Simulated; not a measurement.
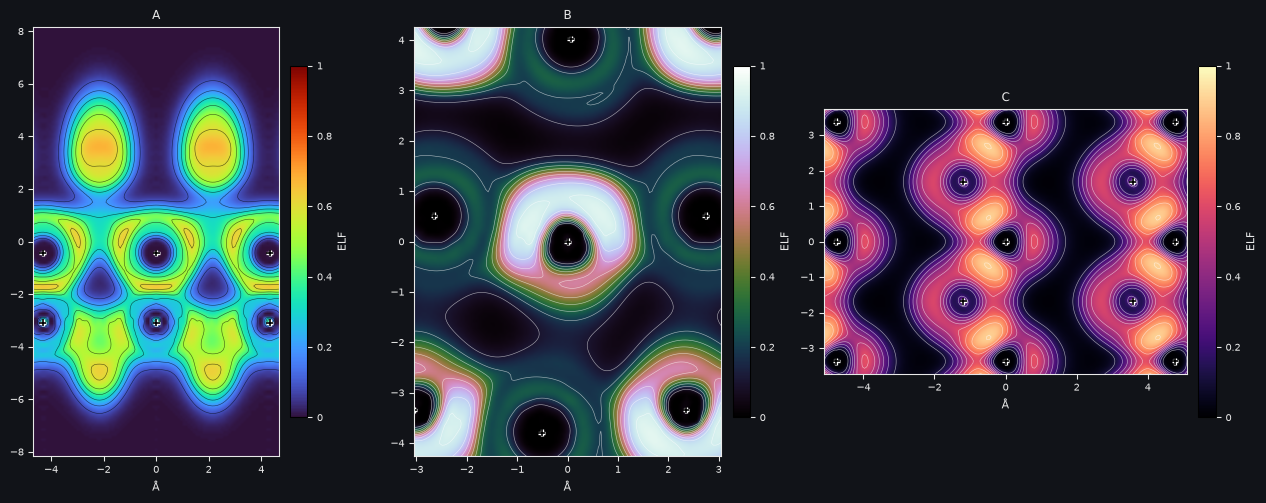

The ELF of 3 systems, each on a plane through atoms (crosses mark nuclei in the plane).

Computed with DFT PBEsol, scalar-relativistic, plane waves, PAW.

System 1: InP3, the (101̄) plane of the conventional cell. Space group P1; changed on purpose from its base cell (all atoms moved at random (sigma 0.06 A a component)); not relaxed (largest force 0.9 eV/Å).

```
In P
1.0
     3.71499   -2.14485   -3.27938
    -3.71499   -2.14485   -3.27938
     0.00000    4.28970   -3.27938
In P
2 6
Direct
  0.71974 0.71327 0.73829
  0.29069 0.25767 0.27026
  0.75797 0.21979 0.19409
  0.20076 0.21103 0.74443
  0.20906 0.75590 0.22017
  0.23059 0.80641 0.80568
  0.79912 0.23710 0.77425
  0.79207 0.79882 0.25283
```

System 2: BAs, the (011) plane of the conventional cell. Space group F-43m.

```cif
data_structure
_symmetry_space_group_name_H-M 'P 1'
_symmetry_Int_Tables_number 1
_cell_length_a 4.7679
_cell_length_b 4.7679
_cell_length_c 4.7679
_cell_angle_alpha 90.000
_cell_angle_beta 90.000
_cell_angle_gamma 90.000
_cell_volume 108.39
loop_
_atom_site_label
_atom_site_type_symbol
_atom_site_fract_x
_atom_site_fract_y
_atom_site_fract_z
_atom_site_occupancy
B1 B 0.50000 0.50000 0.00000 1
B2 B 0.00000 0.50000 0.50000 1
B3 B 0.00000 0.00000 0.00000 1
B4 B 0.50000 0.00000 0.50000 1
As1 As 0.75000 0.75000 0.25000 1
As2 As 0.25000 0.75000 0.75000 1
As3 As 0.25000 0.25000 0.25000 1
As4 As 0.75000 0.25000 0.75000 1
```

System 3: GaSb (slab), the (100) plane of the calculation cell, a cut from vacuum to vacuum. Relaxed with some atoms or directions held in place (force components of up to 0.4 eV/Å remain).

Which map belongs to which system?

Answer. Panel A is system 3, GaSb: the plane holds Ga and Sb. Ga–Sb (2.65 Å): the ELF peaks at about 0.65 between the atoms. Panel B is system 1, InP3: the plane holds In and P. Panel C is system 2, BAs: the plane holds B and As. B–As (2.06 Å): the ELF peaks at about 0.90 between the atoms (a covalent bond).

Wall time of the runs: PBEsol single point (2 runs, 2 to 8 atoms), 5.4 to 12 s each on 1 to 2 threads; PBEsol relaxation (6 atoms), 75 s on 2 threads. They ran on various AMD EPYC and Arm Neoverse processors. Launch command of the longest: `dft run input.yaml --threads 2 --pin off --max-ram 5120MiB --backend cpu --events-out ev --progress --plain --runs-dir out`. The times give a sense of scale, and aren't a controlled comparison. The hosts were shared, so the times are rough. The program was a development build.
